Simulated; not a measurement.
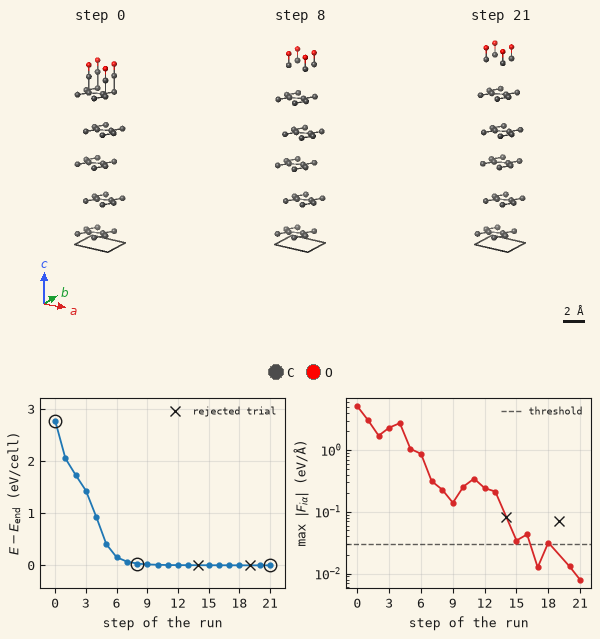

Frames of a constrained relaxation of a slab of composition C11O (cut from the Fmmm phase), marked on the history of the run. The picture is a ball-and-stick view of the 2 × 2 repeat of the cell, outlined in the plane, without the vacuum, seen slightly off an axis.

Case: CO put at a top C site. The slab is the (0 0 1) face of C with CO on it. 4 atoms are held fixed.

Level of theory: DFT PBE+D3(BJ), scalar-relativistic, plane waves, PAW.

Input
```yaml
crystal:
  lattice:
    - [2.4655379961, 0.0, 0.0]
    - [-1.2327689981, 2.1341461166, 0.0]
    - [0.0, 0.0, 33.7479673684]
  atoms:
    - { symbol: C, position: [0.0833101797, 0.1666203594, 0.2518670208] }
    - { symbol: C, position: [0.4166898203, 0.8333796406, 0.2518670208] }
    - { symbol: C, position: [0.5833101797, 0.1666203594, 0.3525999904] }
    - { symbol: C, position: [0.9166898203, 0.8333796406, 0.3525999904] }
    - { symbol: C, position: [0.0833101797, 0.1666203594, 0.4533305226] }
    - { symbol: C, position: [0.4166898203, 0.8333796406, 0.4533305226] }
    - { symbol: C, position: [0.5833101797, 0.1666203594, 0.5540634922] }
    - { symbol: C, position: [0.9166898203, 0.8333796406, 0.5540634922] }
    - { symbol: C, position: [0.0833101797, 0.1666203594, 0.6547940244] }
    - { symbol: C, position: [0.4166898203, 0.8333796406, 0.6547940244] }
    - { symbol: C, position: [0.4166898203, 0.8333796406, 0.7016116589] }
    - { symbol: O, position: [0.4166898203, 0.8333796406, 0.7356877852] }
basis:
  ecutwfc: 420
kpoints:
  mp_grid: { grid: [12, 12, 1] }
hamiltonian:
  xc: pbe
  dispersion: d3bj
scf:
  occupations: { method: gaussian, width: 0.1 }
output:
  forces: true
  eigenvalues: true
  write_density: true
  write_potential: true
  elf: true
  volumetric_format: npy
relax:
  adjacent_minimum: "off"
  f_tol: 0.03
  max_steps: 70
  constraints: [{ sites: [0, 1, 2, 3] }]
efield:
  axis: 3
  dipole_correction: true
  ramp_width: 0.04
```

Launched with:
```bash
dft run input.yaml --threads 1 --pin off --max-ram 2560MiB --backend cpu --events-out ev --progress --plain --runs-dir out
```

What happens along the run?

Over 19 accepted moves (21 points after the start) the energy falls by 2.772 eV per cell of the calculation. The largest force component goes from 5.1 to 0.0079 eV/Å. The line search rejected the trial steps at points 14, 19 of the run, counted from 0. The forces were under the threshold at step 17 (counted from 0), but the run went on from there. The largest moves, 1.75 Å, are those of C11 and O12. C11 goes at 11° to the normal (+c side). By element the largest moves are C 1.75 Å, O 1.74 Å. The lattice vectors keep their values. Near-neighbour distances that change, for instance: C10–C11 1.580 → 3.482 Å, C9–C11 2.126 → 3.895 Å, C9–C11 (another image) 2.126 → 3.478 Å, C11–O12 1.150 → 1.134 Å. Near contacts open: C10–C11 (1.58 → 3.48 Å). The run took 3.7 min on 1 thread of AMD EPYC 9R45 96-Core Processor (Zen 5), on a shared host, peak memory 0.58 GiB. From step 0 to 8: C and O atoms move most (1.11 Å), energy −2.738 eV per cell of the calculation. From step 8 to 21: C and O atoms move most (0.69 Å), energy −34.5 meV per cell of the calculation.

Limits of the set-up: the periodic images lie only 2.5 Å apart, so the values are limited by the cell's size.
